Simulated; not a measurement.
```yaml
crystal:
  lattice:
    - [2.77947, 0.00000, 0.00000]
    - [0.00000, 2.77947, 0.00000]
    - [0.00000, 0.00000, 3.90432]
  atoms:
    - { symbol: Li, position: [0.50000, 0.50000, 0.50000] }
    - { symbol: H, position: [0.50000, 0.50000, 0.00000] }
    - { symbol: Pd, position: [0.00000, 0.00000, 0.00000] }
```

Space group P4/mmm; the calculation finds a residual pressure of about 2 GPa at this fixed cell. The cell comes from a database of computed structures, not from a measurement.

Theory: DFT PBE, scalar-relativistic, plane waves, PAW.

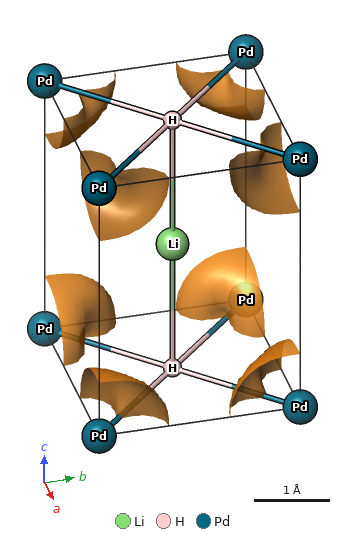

LiHPd. Density of the Kohn–Sham states from −4.9 to −3.3 eV about the Fermi level (the lower third of the occupied valence band), scaled to one electron a cell: orange surface at 0.08 1/Å³, in the conventional cell seen at an oblique angle.

In a PAW calculation such maps are meaningful between the atoms, not at the nuclei.

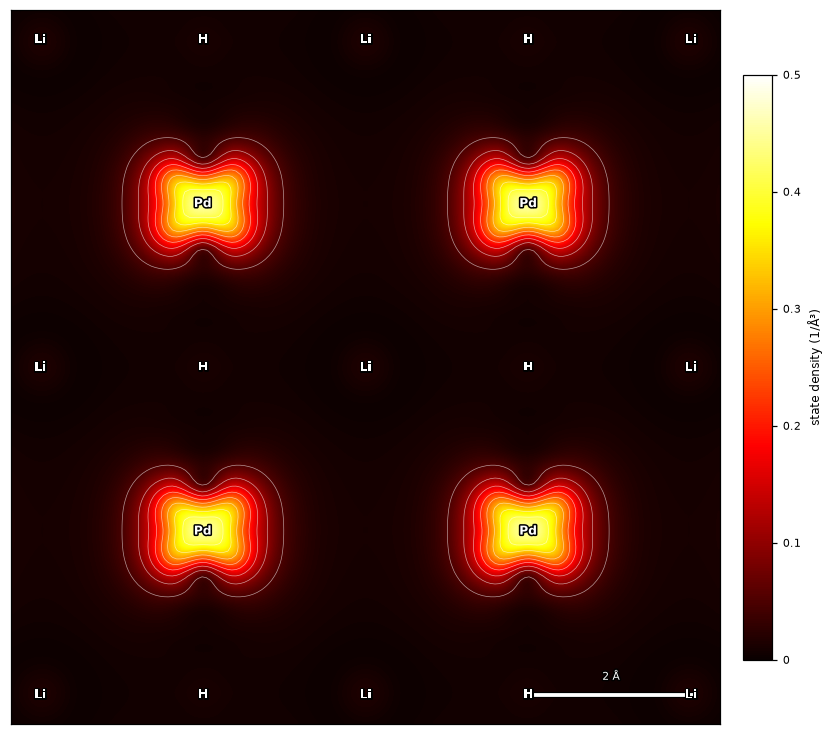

Second picture: a map on the (11̄0) plane of the conventional cell.

Which atoms and orbitals make up these states?

Projected on a minimal set of atomic orbitals (Löwdin), they are Pd 4d (95 %). In space (atomic cells sized by Bader volumes) the density divides as Pd about 95 %, Li little and H little. It nearly vanishes midway along the shortest H–Li contact.

Cost: of two timed runs behind this (inputs of 3 atoms), the shorter needed 7.4 s of wall time and the longer 35 s, on one thread of Arm Neoverse N1. Launch command: `dft run input.yaml --threads 1 --pin off --max-ram 2560MiB --backend cpu --events-out ev --progress --plain --runs-dir out`. The hosts were shared, so the times are rough. The program was a development build.
